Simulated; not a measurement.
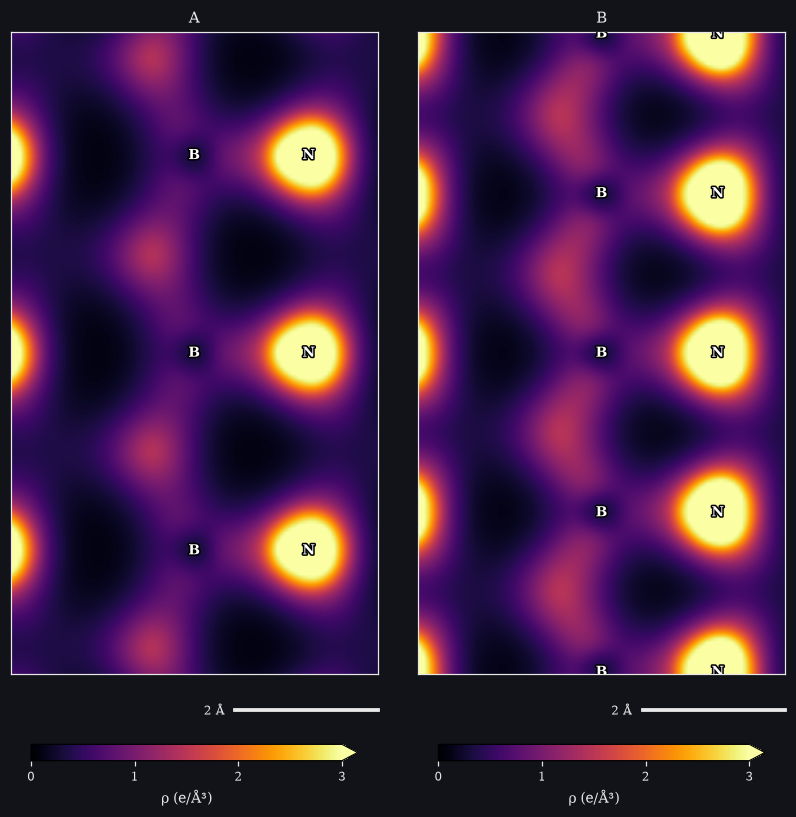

BN. The valence pseudo-density of two cells that differ in size and shape, on the (100) plane of each (indices in the axes of the calculation cell), at one length scale and on one colour scale: A has 6.9 Å³ an atom and B 5.7.

Space group P4₂/mnm; a point of a scan over the structure, not its minimum; a cell that goes back to a database of computed crystals (as listed there, or changed since), not necessarily the ambient phase; PAW files of the earlier set (soft_1).

Level of theory: DFT PBE, scalar-relativistic, plane waves, PAW.

The larger cell:

```
B N
1.0
     4.45590    0.00000    0.00000
     0.00000    4.45590    0.00000
     0.00000    0.00000    2.77860
B N
4 4
Direct
  0.17428 0.82572 0.50000
  0.32572 0.32572 0.00000
  0.67428 0.67428 0.00000
  0.82572 0.17428 0.50000
  0.81261 0.81261 0.50000
  0.31261 0.68739 0.00000
  0.68739 0.31261 0.00000
  0.18739 0.18739 0.50000
```

The smaller cell: a = 4.522 Å, b = 4.522 Å, c = 2.243 Å, α = 90.00°, β = 90.00°, γ = 90.00°.

> What changes from the larger cell to the smaller?

From the larger cell to the smaller, one B–N contact goes from 1.61 to 1.64 Å, and the density at its midpoint from 1.3 to 1.2 e/Å³; the pressure goes from −29 to 49 GPa; the Kohn–Sham gap goes from 4.7 eV to 3.9 eV.

Of two timed runs behind this (PBE single point; inputs of 8 atoms), the shorter needed 7.3 s of wall time and the longer 10 s, on 2 threads of Arm Neoverse N1. Launch command: `dft run input.yaml --threads 2 --pin off --max-ram 4096MiB --backend cpu --events-out ev --progress --plain --runs-dir out`. The hosts were shared with other jobs. The program was a development build.
